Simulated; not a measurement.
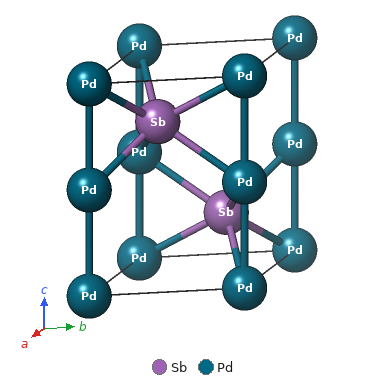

System: SbPd, space group P6_3/mmc (No. 194). The picture shows the conventional cell.

The given structure:
```xyz
4
Lattice="4.0836 0.0000 0.0000 -2.0418 3.5365 0.0000 0.0000 0.0000 5.6442" Properties=species:S:1:pos:R:3 pbc="T T T"
Sb    0.0000    2.3577    1.4110
Sb    2.0418    1.1788    4.2331
Pd    0.0000    0.0000    0.0000
Pd    0.0000    0.0000    2.8221
```

One of the inputs:
```
crystal:
  lattice:
    - [4.08362637, 0.0, 0.0]
    - [-2.041813185, 3.536524176, 0.0]
    - [0.0, 0.0, 5.6441640315]
  atoms:
    - { symbol: Sb, position: [0.3333333333, 0.6666666667, 0.25] }
    - { symbol: Sb, position: [0.6666666667, 0.3333333333, 0.75] }
    - { symbol: Pd, position: [0.0, 0.0, 0.0] }
    - { symbol: Pd, position: [0.0, 0.0, 0.5] }
basis:
  ecutwfc: 420
  ecutrho_ratio: 4
kpoints:
  mp_grid: { grid: [6, 6, 4] }
hamiltonian:
  xc: pbe
  dispersion: d3bjatm
scf:
  occupations: { method: gaussian, width: 0.05 }
output:
  forces: true
  stress: true
  eigenvalues: true
relax:
  f_tol: 0.01
  max_steps: 40
  cell: { stress_tol: 0.1, fix: [volume] }
```

Command:
```bash
dft run input.yaml --threads 4 --pin off --max-ram 8192MiB --backend cpu --events-out ev --progress --plain --runs-dir out
```

Calculation: plane-wave density functional theory, PAW datasets, Gaussian smearing 0.05 eV: equation of state, the given zero-pressure cell scaled in volume with shape and atoms relaxed. Level: PBE with D3(BJ)-ATM, no spin polarisation. The state reached is without moments.

| setting | value |
| --- | --- |
| exact exchange fraction | 0 |
| fraction rule | fixed |
| exchange screening | 0 1/Å |
| wave cutoff | 420 eV |
| k mesh | 6×6×4 |

V(given) is 20.38 Å³/atom.

Describe the result: the energy above the given cell and pressure against V/V(given). The V/V(given) takes the values 0.96, 0.98, 1.00, 1.02, 1.04.

The energy above the given cell is 12.79 meV/atom at V/V(given) 0.96 and 10.30 meV/atom at 1.04; the lowest computed point is at V/V(given) 1.00 (0.00 meV/atom), and no other minimum shows. The pressure falls from 5.34 GPa at V/V(given) 0.96 to −4.07 GPa at 1.04, and changes sign near 1.00. The bulk modulus is 113 GPa. The bulk modulus pressure slope is 6.02.

```csv
V/V(given),energy above the given cell (meV/atom),pressure (GPa)
0.96,12.79,5.34
0.98,3.00,2.47
1.00,0.00,0.01
1.02,2.56,-2.11
1.04,10.30,-4.07
```

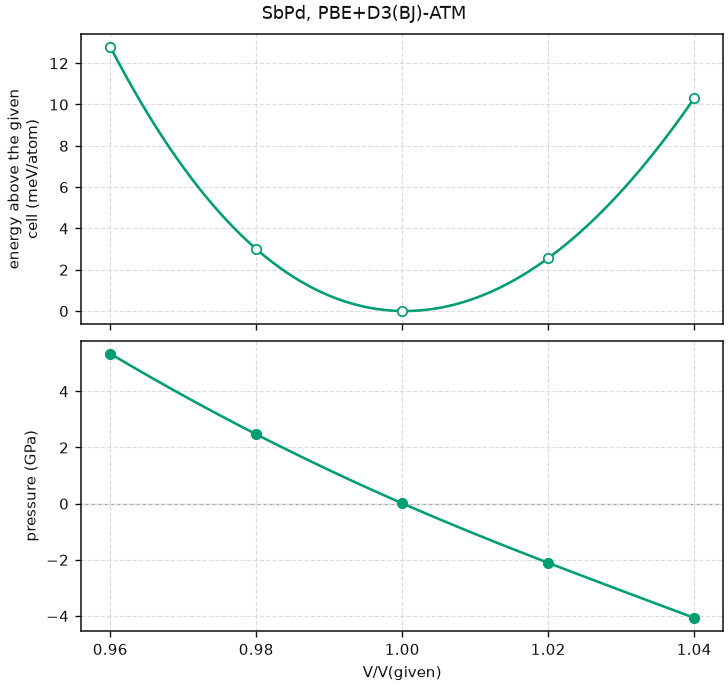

Note: no spin-orbit coupling, which matters for these elements.

Cost: 5 of the runs behind this (inputs of 4 atoms) took 2.7 to 3.9 s of wall time each (median 3.8 s), on 4 threads of Arm Neoverse V1. The hosts were shared, so the times are rough. The program was a development build.
